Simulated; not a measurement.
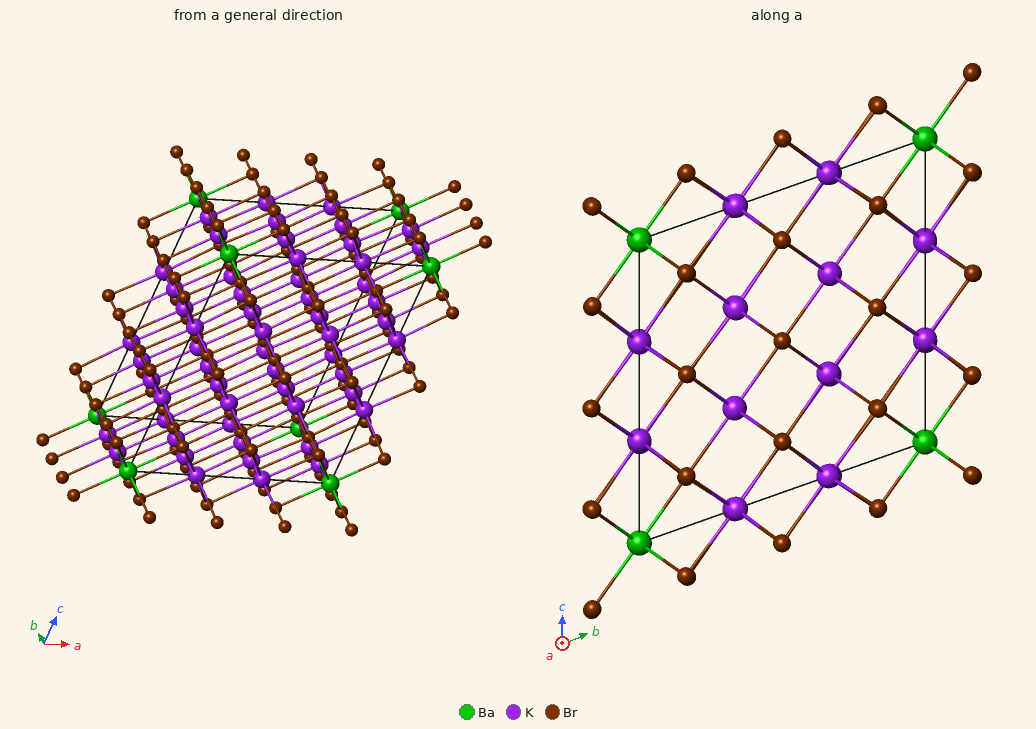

Figure: ball-and-stick view from a general direction and along the a axis. Atoms at the boundary of the simulation cell (the box) are drawn once for each face, edge or corner they touch. Some atoms of the next cells are drawn as well.

The box has a = 14.00 Å, b = 14.00 Å, c = 14.00 Å, α = 60.00°, β = 60.00°, γ = 60.00°.

A stick is drawn for Ba–Br up to 4.35 Å, Br–K up to 4.15 Å (cut-off distances).

The composition is K$_{26}$BaBr$_{27}$.

### To which lattice type does it belong?

Face-centred cubic.

### How is K coordinated?

Six Br in an octahedral arrangement at about 3.3 to 3.4 Å.

### What is Ba bonded to?

Each Ba has six Br in an octahedral arrangement at about 3.2 Å.

### How far does the bonding extend?

The bonds build a three-dimensional framework.

It goes back to a structure as deposited in the Crystallography Open Database, repeated into a supercell with a point defect put in. The atoms were relaxed in a fixed cell with the program, DFT, PBE, plane-wave PAW, scalar-relativistic.

Timing: a run of the calculation behind this (54 atoms in its input) took 3.9 min on 4 threads of Arm Neoverse V2, with a peak memory of 8.8 GiB. The command was `dft run input.yaml --threads 4 --pin off --max-ram 10240MiB --backend cpu --events-out ev --progress --plain --runs-dir out`. The host was shared, and the program was a development build.
